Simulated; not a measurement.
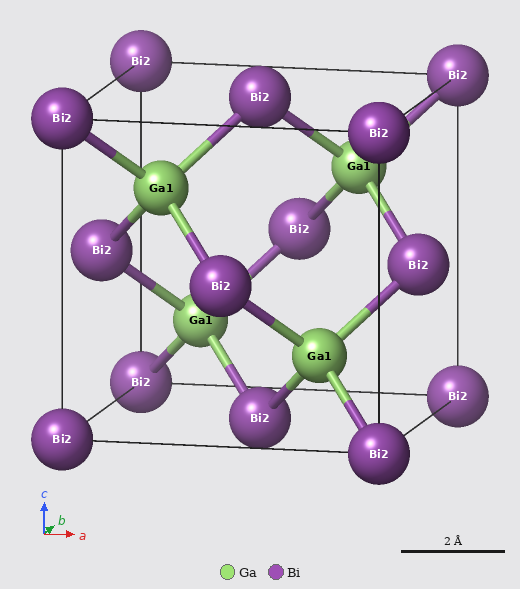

The starting point is a symmetric starting cell of GaBi. The picture is a ball-and-stick view of the conventional cell (4 times the calculation's cell), seen slightly off an axis. Lengths and directions refer to the drawn axes.

All numbers below come from an electronic-structure code, DFT PBE, scalar-relativistic, plane waves, PAW. Settings: plane-wave cutoff 420 eV; k-point mesh 12 × 12 × 12; occupations gaussian; smearing width 0.1 eV; no spin polarisation.

Now this is done to it. All lengths are scaled by −2.1 % (volume −6.2 %), the atoms keeping their fractional coordinates. No relaxation follows. The starting cell wasn't computed here and needn't be at equilibrium, so pressure and forces aren't due to the change alone.

The input:
```yaml
crystal:
  lattice:
    - [0.0, 3.1160192606, 3.1160192606]
    - [3.1160192606, 0.0, 3.1160192606]
    - [3.1160192606, 3.1160192606, 0.0]
  atoms:
    - { symbol: Ga, position: [0.25, 0.25, 0.25] }
    - { symbol: Bi, position: [0.0, 0.0, 0.0] }
basis:
  ecutwfc: 420
kpoints:
  mp_grid: { grid: [12, 12, 12] }
hamiltonian:
  xc: pbe
scf:
  occupations: { method: gaussian, width: 0.1 }
output:
  forces: true
  stress: true
  eigenvalues: true
```

Run as
```bash
dft run input.yaml --threads 1 --pin off --max-ram 1331MiB --backend cpu --events-out ev --progress --plain --runs-dir out
```

**What is the effect?**

Among the bonded contacts that change: Bi–Ga 2.756 → 2.699 Å. The space group stays F-43m (No. 216). The pressure is 4.7 GPa (not all of it need come from the change, since the unchanged cell can be under pressure at this level too). All forces vanish by symmetry.

The changed structure in the same view:

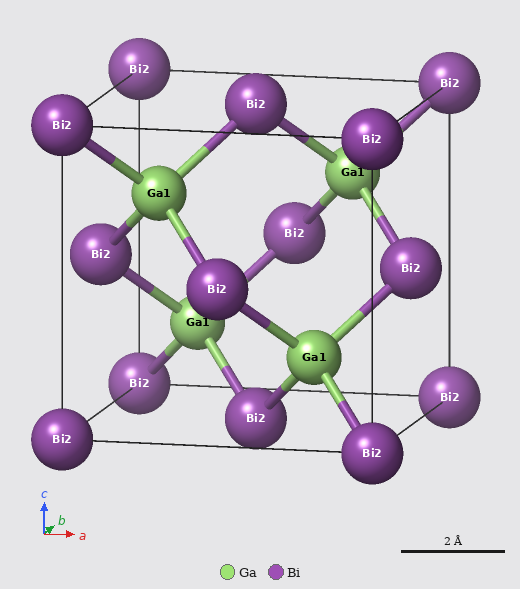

Timing: the PBE single point behind this (2 atoms in its input) took 15 s of wall time on one thread (processor not recorded). The program was a development build.
